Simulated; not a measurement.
# Si16HS32 (cell with a defect): what the fields show

Si16HS32 (cell with a defect), 49 atoms, a = 12.74 Å, b = 12.79 Å, c = 12.87 Å, α = 75.73°, β = 60.34°, γ = 60.12°.

Spin-polarised.

All numbers below come from DFT PBE, scalar-relativistic, plane waves, PAW.

In a PAW calculation such maps are meaningful between the atoms, not at the nuclei.

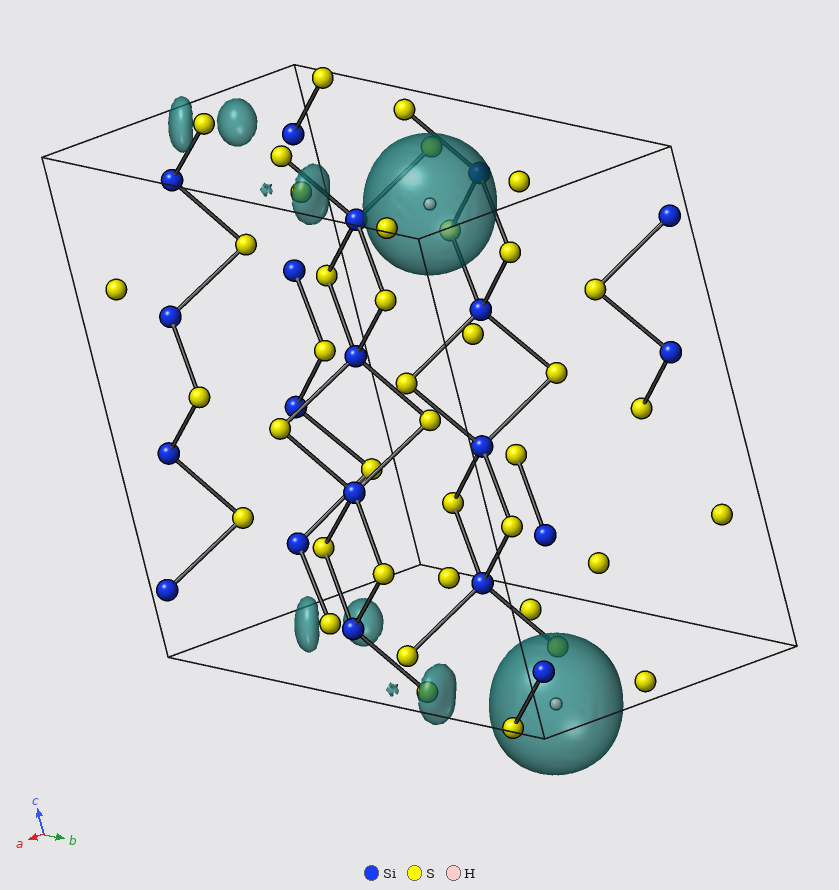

Figure 1. Isosurfaces of the spin density at +0.008 (teal) and −0.008 e/Å³ (pink), seen slightly off an axis. Sticks mark near contacts.

Where is the spin, and how is it ordered?

Answer. The largest spin moments sit on H: +0.8 μB in one cell of 49 atoms: a single local moment. The cell of the calculation (49 atoms) carries 1.0 μB of net spin moment. Only one sign reaches the isovalue.

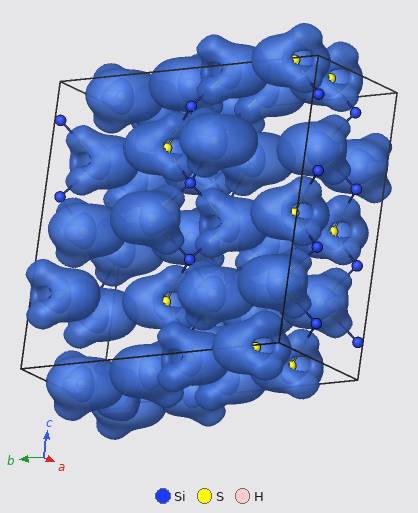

Figure 2. Isosurface of the electron localisation function at 0.75 (blue), seen at an oblique angle. Core shells and regions of very low density are left out. Sticks mark near contacts.

What do the ELF domains correspond to?

Answer. At this value the surface marks out one region around a hydrogen nucleus and 32 regions on S in which the atom's valence shell and bonds are merged, counted in one cell of 49 atoms. Any copies at cell faces, edges or corners count once.


Si–S (2.15 Å): the ELF peaks at about 0.90 between the atoms (a shared electron pair). S–H (2.90 Å): the ELF climbs to about 1 towards the hydrogen, as it does in any bond to H.

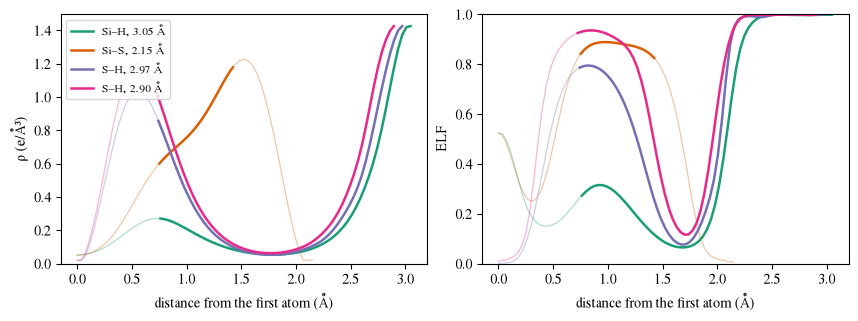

Figure 3. Valence electron density and ELF along straight lines between neighbouring atoms. Thin, pale parts lie inside the atomic spheres.

Compare the contacts.

Answer. Si–H (3.05 Å): the density is about 0.07 e/Å³ at the midpoint; the ELF climbs to about 1 towards the hydrogen.
Si–S (2.15 Å): the density is about 0.81 e/Å³ at the midpoint; the ELF peaks at about 0.90 between the atoms: localised, covalent bonding.
S–H (2.97 Å): ρ at the midpoint is about 0.08 e/Å³; the ELF climbs to about 1 towards the hydrogen.
S–H (2.90 Å): ρ at the midpoint is about 0.11 e/Å³; the ELF climbs to about 1 towards the hydrogen.

Does the calculation give a band gap?

Answer. It is gapped, with a Kohn–Sham gap of 2.7 eV on the k-point mesh, an upper bound to the gap of this method.

Timing: the PBE relaxation behind this (49 atoms in its input) took 28 min of wall time on 4 threads of Arm Neoverse N1, with a peak memory of 5.1 GiB. Command: `dft run input.yaml --threads 4 --pin off --max-ram 6144MiB --backend cpu --events-out ev --progress --plain --runs-dir out`. The host was shared, so the time is rough. The program was a development build.
